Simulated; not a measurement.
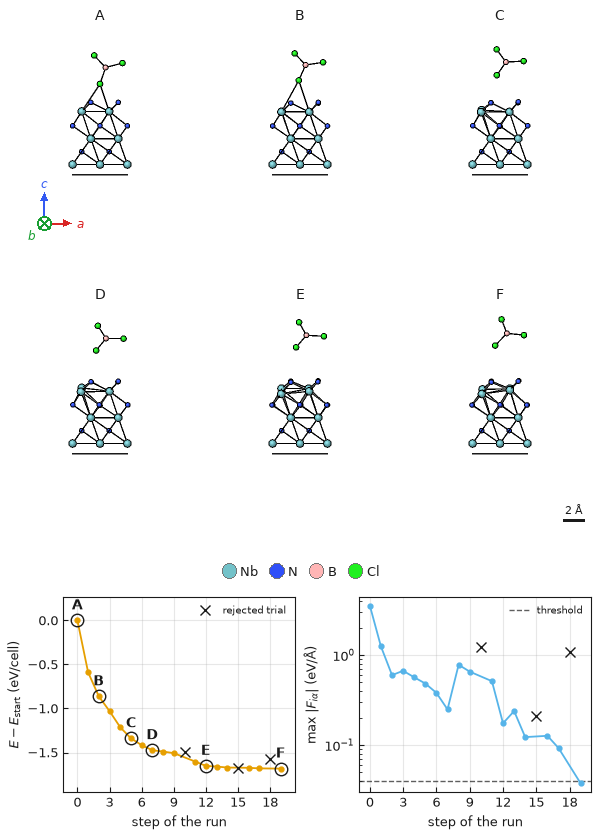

Frames of a constrained relaxation of a slab of composition Nb₁₂BN₁₂Cl₃ (cut from the Fm-3m phase), marked on the history of the run. The picture is a ball-and-stick view of the cell of the calculation, outlined in the plane, without the vacuum (origin shifted), seen along the b axis.

Case: 1 BCl3 a cell, tilted, over a hollow Nb-N site. The slab is the (1 1 1) face of NbN with BCl3 on it. 12 atoms are held fixed.

Computed with an electronic-structure code, DFT PBE, scalar-relativistic, plane waves, PAW.

Input file:
```yaml
crystal:
  lattice:
    - [6.2530061697, 0.0, 0.0]
    - [-3.1265030849, 5.415262193, 0.0]
    - [0.0, 0.0, 27.1945476976]
  atoms:
    - { symbol: Nb, position: [0.1666666667, 0.3333333333, 0.2941766154] }
    - { symbol: Nb, position: [0.1666666667, 0.8333333333, 0.2941766154] }
    - { symbol: Nb, position: [0.6666666667, 0.3333333333, 0.2941766154] }
    - { symbol: Nb, position: [0.6666666667, 0.8333333333, 0.2941766154] }
    - { symbol: "N", position: [0.3333333333, 0.1666666667, 0.3411121098] }
    - { symbol: "N", position: [0.3333333333, 0.6666666667, 0.3411121098] }
    - { symbol: "N", position: [0.8333333333, 0.1666666667, 0.3411121098] }
    - { symbol: "N", position: [0.8333333333, 0.6666666667, 0.3411121098] }
    - { symbol: Nb, position: [0.5, 0.5, 0.3880476041] }
    - { symbol: Nb, position: [0.5, 0.0, 0.3880476041] }
    - { symbol: Nb, position: [0.0, 0.5, 0.3880476041] }
    - { symbol: Nb, position: [0.0, 0.0, 0.3880476041] }
    - { symbol: "N", position: [0.6666666667, 0.3333333333, 0.4343423024] }
    - { symbol: "N", position: [0.6666666667, 0.8333333333, 0.4343423024] }
    - { symbol: "N", position: [0.1666666667, 0.3333333333, 0.4343423024] }
    - { symbol: "N", position: [0.1666666667, 0.8333333333, 0.4343423024] }
    - { symbol: Nb, position: [0.8333333333, 0.6666666667, 0.4866266165] }
    - { symbol: Nb, position: [0.8333333333, 0.1666666667, 0.4866266165] }
    - { symbol: Nb, position: [0.3333333333, 0.6666666667, 0.4866266165] }
    - { symbol: Nb, position: [0.3333333333, 0.1666666667, 0.4866266165] }
    - { symbol: "N", position: [0.0, 0.5, 0.5194166447] }
    - { symbol: "N", position: [0.0, 0.0, 0.5194166447] }
    - { symbol: "N", position: [0.5, 0.5, 0.5194166447] }
    - { symbol: "N", position: [0.5, 0.0, 0.5194166447] }
    - { symbol: B, position: [0.268153669, 0.439011628, 0.6461148357] }
    - { symbol: Cl, position: [0.5764460576, 0.5470689995, 0.6622393915] }
    - { symbol: Cl, position: [0.0613483702, 0.4366166029, 0.6897669682] }
    - { symbol: Cl, position: [0.1666666667, 0.3333333333, 0.5863418247] }
basis:
  ecutwfc: 420
kpoints:
  mp_grid: { grid: [4, 4, 1] }
hamiltonian:
  xc: pbe
scf:
  occupations: { method: gaussian, width: 0.1 }
output:
  forces: true
  eigenvalues: true
  write_density: true
  write_potential: true
  elf: true
  volumetric_format: npy
relax:
  adjacent_minimum: "off"
  f_tol: 0.04
  max_steps: 100
  constraints: [{ sites: [0, 1, 2, 3, 4, 5, 6, 7, 8, 9, 10, 11] }]
efield:
  axis: 3
  dipole_correction: true
  ramp_width: 0.04
```

Run as
```bash
dft run input.yaml --threads 4 --pin off --max-ram 10240MiB --backend cpu --events-out ev --progress --plain --runs-dir out
```

Q: Describe the path.

A: The atom that moves furthest is Cl28 (1.79 Å at 16° to the normal (+c side)). By element the largest moves are Cl 1.79 Å, B 1.31 Å, Nb 0.36 Å, N 0.12 Å. The lattice vectors keep their values. Some distances before and after: Nb18–Cl28 3.258 → 4.958 Å, Nb20–Cl28 3.258 → 4.922 Å, Nb19–Cl28 3.258 → 4.733 Å, Nb12–Nb18 3.232 → 2.911 Å. Among the angles between lasting bonds that change: Nb12–N15–Nb18 91.8° → 82.2°, Nb10–N13–Nb18 91.8° → 83.0°, Nb11–N13–Nb18 91.8° → 84.1°. The energy falls by 1.683 eV per cell of the calculation in 16 accepted moves (19 points after the start). The largest force component left free by the constraints goes from 3.5 to 0.038 eV/Å. The line search rejected the trial steps at points 10, 15, 18 of the run, counted from 0. The run took 7.7 min on 4 threads of Intel(R) Xeon(R) 6975P-C (Granite Rapids) (shared host), peak memory 3.3 GiB. From step 0 to 2: Cl28 moves most (0.39 Å), energy −0.862 eV per cell of the calculation. From step 2 to 5: Cl28 moves most (0.59 Å), energy −0.477 eV per cell of the calculation. From step 5 to 7: Cl28 moves most (0.39 Å), energy −0.135 eV per cell of the calculation. From step 7 to 12: Cl27 moves most (0.36 Å), energy −0.178 eV per cell of the calculation. From step 12 to 19: Cl atoms move most (0.39 Å), energy −30.8 meV per cell of the calculation.

| step | E − E(0), meV/atom | largest force component, eV/Å | note |
| --- | --- | --- | --- |
| 0 | 0.00 | 3.5465 |  |
| 1 | -21.05 | 1.2497 |  |
| 2 | -30.80 | 0.5999 |  |
| 3 | -36.78 | 0.6708 |  |
| 4 | -43.34 | 0.5673 |  |
| 5 | -47.83 | 0.4841 |  |
| 6 | -50.59 | 0.3812 |  |
| 7 | -52.65 | 0.2497 |  |
| 8 | -53.19 | 0.7816 |  |
| 9 | -53.83 | 0.6564 |  |
| 10 | -53.38 | 1.2341 | rejected |
| 11 | -57.24 | 0.5140 |  |
| 12 | -59.01 | 0.1752 |  |
| 13 | -59.28 | 0.2393 |  |
| 14 | -59.67 | 0.1230 |  |
| 15 | -59.66 | 0.2091 | rejected |
| 16 | -59.79 | 0.1272 |  |
| 17 | -60.01 | 0.0931 |  |
| 18 | -56.19 | 1.0728 | rejected |
| 19 | -60.11 | 0.0376 |  |

Limits of the set-up: the periodic images lie only 6.3 Å apart, so the values are limited by the cell's size.
